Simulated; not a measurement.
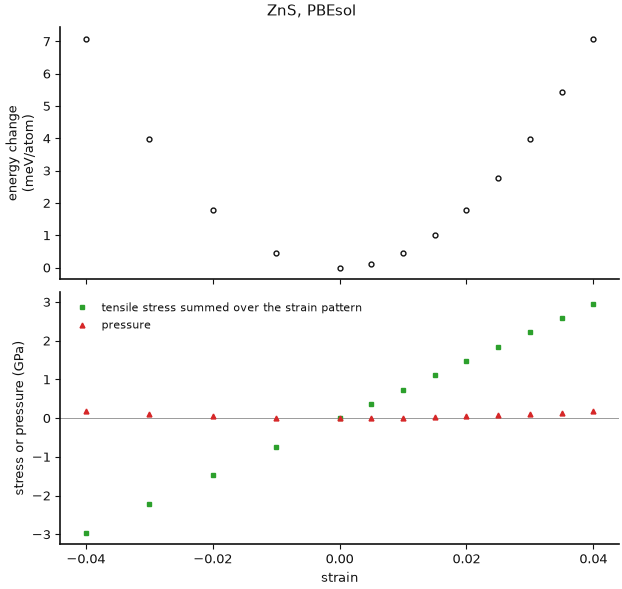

**Figure.** Energy change, tensile stress summed over the strain pattern and pressure against strain for ZnS, space group F-43m (No. 216).

The points at strain −0.03, −0.01, 0.02 and 0.04 follow from computed ones by symmetry.

The energy change is 7.08 meV/atom at strain −0.040 and 7.08 meV/atom at 0.040; the lowest computed point is at strain 0.000 (0.00 meV/atom). The tensile stress summed over the strain pattern rises from −2.955 GPa at strain −0.040 to 2.955 GPa at 0.040, and changes sign near 0.000. The pressure goes from 0.187 GPa at strain −0.040 to 0.187 GPa at 0.040, not monotonically, with a low of −0.003 GPa at 0.000. The slope of stress against strain at the start, which at zero pressure is the clamped-ion constant C55, is 73.7 GPa.

Method: homogeneous strain of a crystal along one Voigt pattern with engineering shear, fractional coordinates fixed, by plane-wave density functional theory with PAW datasets, free energies less that of the undisturbed cell, pressure positive in compression; scalar-relativistic. Level: PBEsol, no spin polarisation.

- wave cutoff: 420 eV
- k mesh: 10×10×10
- occupations: Gaussian
- smearing width: 0.05 eV
- k shift: (0, 0, 0) (mesh steps)
- start: relaxed
- strain pattern: (0, 0, 0, 0, 1, 0) (xx yy zz yz xz xy with engineering shear)

Structure:
```xyz
2
Lattice="0.0000 2.6783 2.6783 2.6783 0.0000 2.6783 2.6783 2.6783 0.0000" Properties=species:S:1:pos:R:3 pbc="T T T"
Zn    0.0000    0.0000    0.0000
S     4.0174    4.0174    4.0174
```

Time and hardware: 8 of the runs behind this (PBEsol single point; inputs of 2 atoms) took 3.3 to 7.8 s of wall time each (median 7.7 s), on one thread of Arm Neoverse V2. Launch command: `dft run input.yaml --threads 1 --pin off --max-ram 2560MiB --backend cpu --events-out ev --progress --plain --runs-dir out`. The hosts were shared, so the times are rough. The program was a development build.
